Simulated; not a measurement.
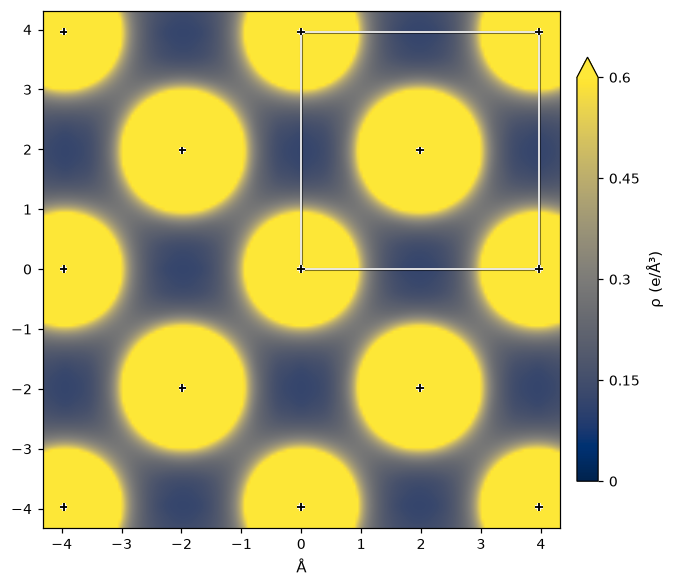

The valence pseudo-density on a plane through atoms (crosses mark nuclei in the plane).

Level of theory: DFT PBE, scalar-relativistic, plane waves, PAW.

Candidates:
A. SnPd$_{3}$, a = 3.97 Å, b = 3.97 Å, c = 3.97 Å, α = 90.00°, β = 90.00°, γ = 90.00°. Space group Pm-3m; computed pressure about 9 GPa in this cell.
B. HfW$_{2}$, a = 7.62 Å, b = 7.62 Å, c = 7.62 Å, α = 90.00°, β = 90.00°, γ = 90.00°. Space group Fd-3m.
C. Pd, a = 2.83 Å, b = 2.83 Å, c = 4.72 Å, α = 90.00°, β = 90.00°, γ = 120.00°. Space group P6₃/mmc; a structure from a database of computed crystals, not necessarily the ambient phase; changed on purpose from its base cell (volume × 1.06, shape and atoms relaxed); computed pressure about −8 GPa in this cell; spin-polarised.

Question: Which system is this?

Answer: Candidate A: SnPd$_{3}$ on the (001) plane of the conventional cell, which holds Sn and Pd. Sn–Pd (2.81 Å): ρ is about 0.29 e/Å³ halfway.

Run times: 3 timed runs behind this (inputs of 2 to 6 atoms) took 8.5 s to 2 min of wall time each, on one thread of Arm Neoverse N1 or Arm Neoverse V2. The hosts were shared, and the program was a development build.
